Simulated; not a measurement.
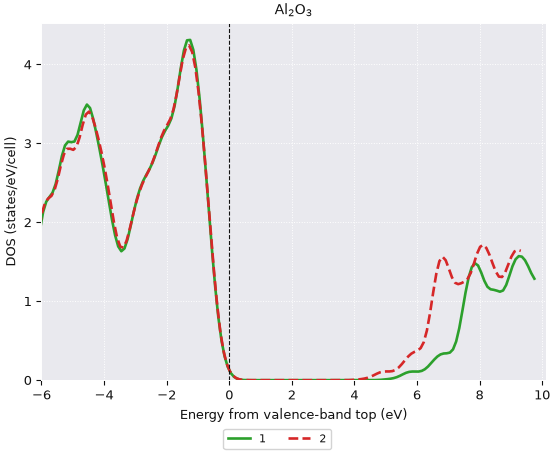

Total densities of states of Al2O3, space group R3m (No. 160), 5 atoms in the primitive cell (a = 3.002 Å, c = 17.300 Å (hexagonal axes)), by two methods on the same cell. The DOS curves are built from the levels of the k mesh with Gaussians 0.55 eV wide, which also blur the band edges; ripples of that width can come from the mesh. Each is counted from its own valence-band top.

**Which curve is which? The methods: LDA, r2SCAN.**

1 is r2SCAN; 2 is LDA. r2SCAN gives a gap of 5.09 eV and LDA gives a gap of 4.22 eV.

Settings. r2SCAN: built-in PAW, no spin polarisation, no spin-orbit coupling, 10×10×10 k mesh, 500 eV cutoff, Fermi-Dirac smearing of 0.05 eV. LDA: built-in PAW, no spin polarisation, no spin-orbit coupling, 10×10×10 k mesh, 420 eV cutoff, Fermi-Dirac smearing of 0.05 eV.

Gaps are the smallest over all k points computed. The cell is at −4 GPa in LDA and 1 GPa in r2SCAN. The PAW data sets were made with another functional. LDA, GGA and most meta-GGA functionals understate gaps. The usual form of Al2O3 is corundum.

Wall times with 5 atoms in the input: LDA band structure, 13 s; r2SCAN band structure, 20 s. They ran on one thread of Intel Xeon at 2.3 GHz. The times give a sense of scale, and aren't a controlled comparison. The hosts were shared, and the program was a development build.
